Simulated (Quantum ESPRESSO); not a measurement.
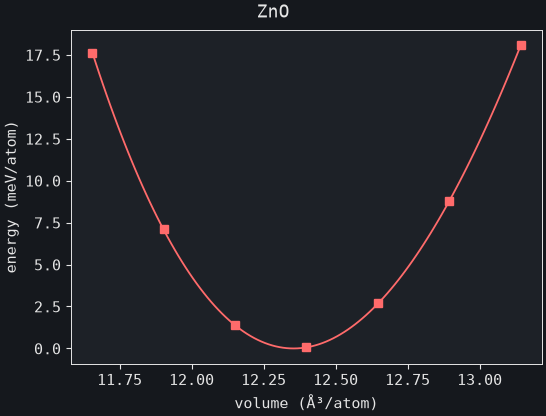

The figure shows the energy against volume for ZnO, space group F-43m (No. 216).

The given structure:
```
CELL_PARAMETERS angstrom
0.00000 2.31450 2.31450
2.31450 0.00000 2.31450
2.31450 2.31450 0.00000
ATOMIC_POSITIONS crystal
Zn 0.00000 0.00000 0.00000
O 0.75000 0.75000 0.75000
```

Calculation (Quantum ESPRESSO 7.5): plane-wave DFT, no spin polarisation; energies at scaled volumes of the given cell, shape and fractions fixed, counted from the fit's minimum, third-order Birch-Murnaghan fit. Level: PBE.

k mesh 10×10×10; occupations Fermi–Dirac; smearing width 0.05 eV; potentials SSSP 1.3 efficiency PBE; wave cutoff 748.3 eV; density cutoff 5987 eV.

This calculation gives: equilibrium volume 12.35 Å³/atom and bulk modulus 129 GPa.

Now O is replaced by Se on all its sites, which gives ZnSe in the same structure. The second calculation uses k mesh 8×8×8. How do these quantities change?

The equilibrium volume rises from 12.35 to 23.59 Å³/atom (+91 %) and the bulk modulus falls from 129 to 57 GPa (−56 %).

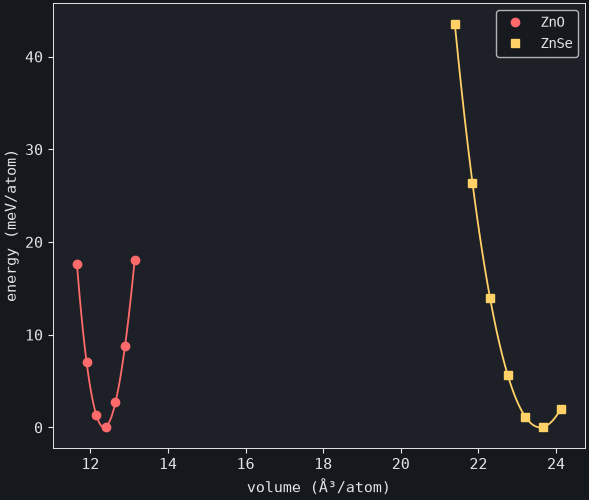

The two results together.

V0 and the bulk modulus come from third-order Birch–Murnaghan fits.

Cost: of two timed runs behind this (PBE equation of state; inputs of 2 atoms), the shorter took 2.4 min of wall time and the longer 5.9 min, on one thread of Intel Xeon Platinum 8375C (Ice Lake). Launch command: `OMP_NUM_THREADS=1 pw.x -in pw.in > pw.out`. The hosts were shared, so the times are rough.
